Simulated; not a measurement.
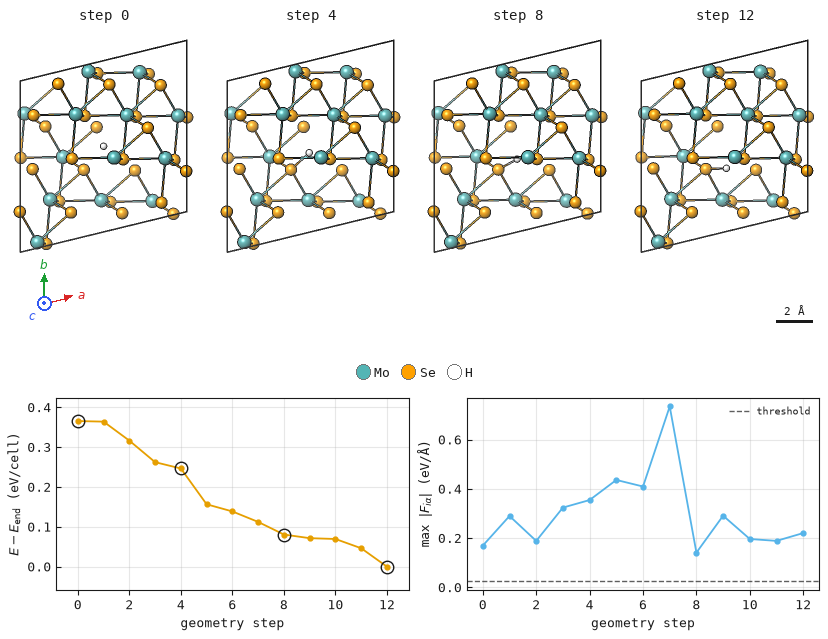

Frames of a relaxation of a defect cell of composition Mo13HSe26, marked on the history of the run. A ball-and-stick model of the cell of the calculation, reduced to other axes (origin shifted), seen along the c axis. Lengths and directions refer to the drawn axes.

Case: H interstitial, charge +0, atoms relaxed at the host's cell.

Theory: DFT PBE, scalar-relativistic, plane waves, PAW. Settings: plane-wave cutoff 420 eV; k-point mesh 2 × 2 × 2; occupations gaussian; smearing width 0.01 eV; mesh shifted by (0.5, 0.5, 0.5); collinear spin; atoms relaxed in a fixed cell; force threshold 0.025 eV/Å; at most 45 steps.

Q: What happens along the run?

A: The run was cut off at its time limit before the relaxation converged, so the last structure is only a point on the way. The H atom moves most: 1.42 Å roughly along [0 −3 −1]. By element the largest moves are H 1.42 Å, Se 0.10 Å, Mo 0.06 Å. The lattice vectors keep their values. Near-neighbour distances that change, for instance: H–Se 2.546 → 1.614 Å, Mo–Se 2.542 → 2.654 Å, Mo–Se 2.542 → 2.581 Å, Mo–Se 2.542 → 2.526 Å. New near contacts form, among them: H–Se (2.55 → 1.61 Å). The energy falls by 0.366 eV per cell of the calculation in 12 geometry steps. The largest force component goes from 0.17 to 0.22 eV/Å. The run took 81 min on 4 threads of Intel(R) Xeon(R) Processor @ 2.50GHz (Skylake/Cascade Lake) (shared host), peak memory 6.5 GiB. From step 0 to 4: the H atom moves most (0.57 Å), energy −0.119 eV per cell of the calculation. From step 4 to 8: the H atom moves most (0.53 Å), energy −0.166 eV per cell of the calculation. From step 8 to 12: the H atom moves most (0.56 Å), energy −80.7 meV per cell of the calculation.
